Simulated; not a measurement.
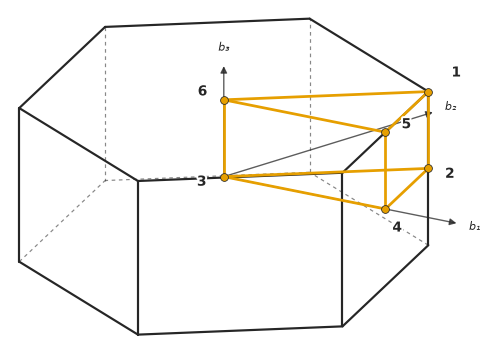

For Mo, coordinates from a relaxation at fixed volume with the program, DFT r2SCAN, scalar-relativistic, plane waves, PAW; the starting structure was generated, so it need not be a known form of this composition: the first Brillouin zone of a primitive hexagonal lattice (hP; extended symbol hP2) is drawn with its special points numbered. Symmetry computed with spglib at a tolerance of 0.002 Å; standard conventional cell.

a = 2.742 Å, b = 2.742 Å, c = 4.952 Å, α = 90.00°, β = 90.00°, γ = 120.00°.

Labels and path follow the convention of Hinuma et al. (2017), as computed by seekpath; the arrows show the directions of the reciprocal primitive vectors b₁, b₂, b₃, in which coordinates are given.

**Give the label and coordinates of each numbered point.**

```csv
no.,label,coordinates
1,H,"(1/3, 1/3, 1/2)"
2,K,"(1/3, 1/3, 0)"
3,Γ,"(0, 0, 0)"
4,M,"(1/2, 0, 0)"
5,L,"(1/2, 0, 1/2)"
6,A,"(0, 0, 1/2)"
```

Run time: the r2SCAN fixed-volume relaxation behind this (2 atoms in its input) took 17 s of wall time on 2 threads (processor not recorded). The program was a development build.
